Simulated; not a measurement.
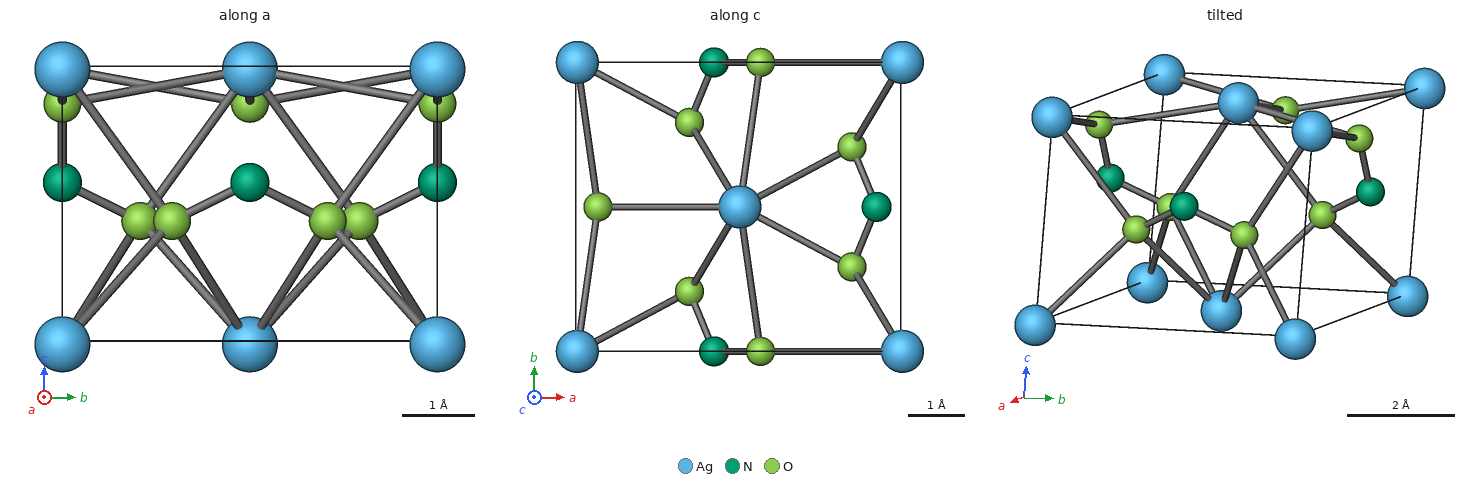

The image is a ball-and-stick drawing of a crystal, viewed along the a axis, along the c axis and slightly off an axis. The wireframe shows the conventional unit cell.

What does the picture show?

The structure is one of AgNO3. The symmetry is that of Cm (No. 8), on a base-centred monoclinic lattice. The cell has 10 atoms, namely 2 Ag, 2 N, 6 O. Taking every contact within bonding distance, one finds Ag 9, N 3 and O 4.

Provenance: a structure based on an entry of the Crystallography Open Database. The cell was then strained or its atoms displaced on purpose. It was the input of a calculation with the program.

At this level of theory the run's own cell isn't at rest (forces up to 1.1 eV/Å), so its distances can differ from those at equilibrium, the more so the softer the solid.

Time and hardware: the HSE06 single point behind this (5 atoms in its input) needed 48 s of wall time on 4 threads of Arm Neoverse V1, with a peak memory of 1.2 GiB. The host was shared, and the program was a development build.
